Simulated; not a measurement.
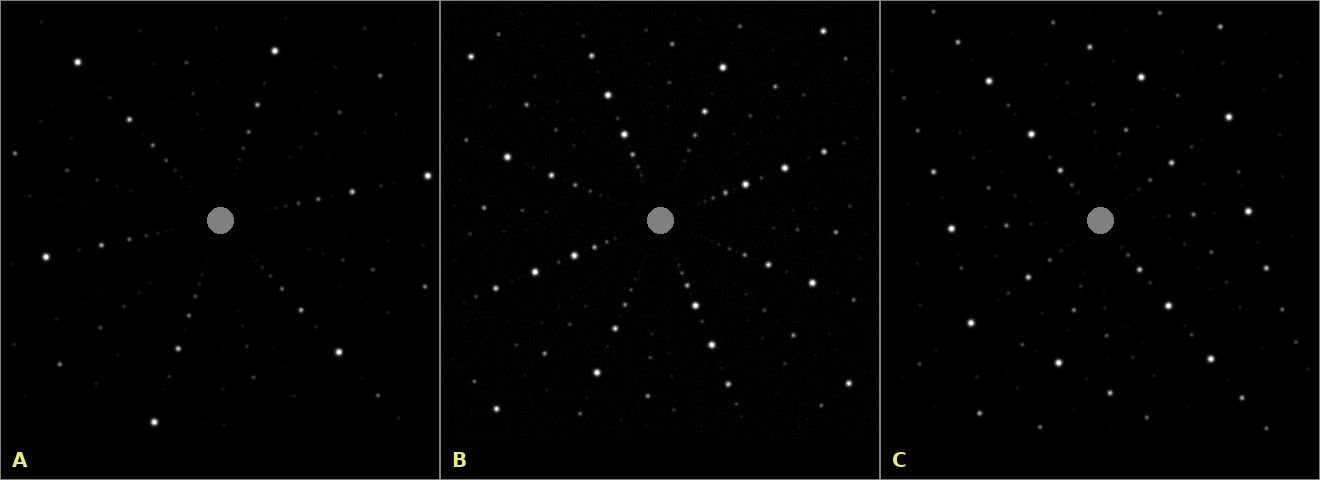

Simulated back-reflection Laue patterns (white X-rays, 0.45 to 2.2 Å, flat plate covering ±45° about the beam, kinematic intensities, seen from the source). Crystal: Ni₃Ge, space group Pm-3m (No. 221), a = 3.578 Å. Structure: coordinates from a relaxation with DFT PBE, scalar-relativistic, plane waves, PAW.

```
Ni Ge
1.0
     3.57791    0.00000    0.00000
     0.00000    3.57791    0.00000
     0.00000    0.00000    3.57791
Ni Ge
3 1
Direct
  0.50000 0.00000 0.50000
  0.00000 0.50000 0.50000
  0.50000 0.50000 0.00000
  0.00000 0.00000 0.00000
```

### The directions [001], [110], [111] point towards the source, in some order. Which is which?

A: [111], symmetry 3m (a threefold axis with three mirror lines). B: [001], symmetry 4mm (a fourfold axis with mirror lines). C: [110], symmetry 2mm (a twofold axis with two mirror lines). The Laue class is m-3m.

The PBE cell relaxation behind this (4 atoms in its input) needed 1.9 min on one thread (processor not recorded). Command: `dft run input.yaml --threads 1 --pin off --max-ram 2560MiB --backend cpu --events-out ev --progress --plain --runs-dir out`. The program was a development build.
